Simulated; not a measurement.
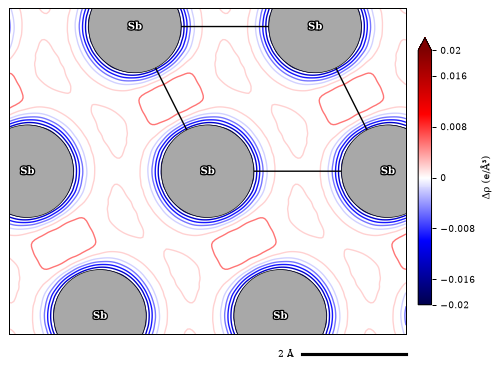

Sb. Difference of the valence pseudo-densities of two functionals at the same geometry, on the (101̄) plane of the calculation cell: one of LDA and r2SCAN less the other.

Both computed with an electronic-structure code (plane waves, PAW), on the same k-point mesh. Grey discs cover the atomic cores.

Which was subtracted from which, and what does the map show?

Answer. It is r2SCAN less LDA. Against LDA, r2SCAN gives less density around Sb (−0.006 e/Å³ on average at 1.0 Å from the nucleus), more density in the space between the atoms (+0.003 e/Å³ on average) and a change of +0.008 e/Å³ at the midpoint of Sb–Sb.

Wall times: LDA single point, 2 s; r2SCAN single point, 3.6 s. They ran on 2 threads of Intel Xeon Platinum 8488C (Sapphire Rapids). Each time covers all that its run computed. The hosts were shared, and the program was a development build.
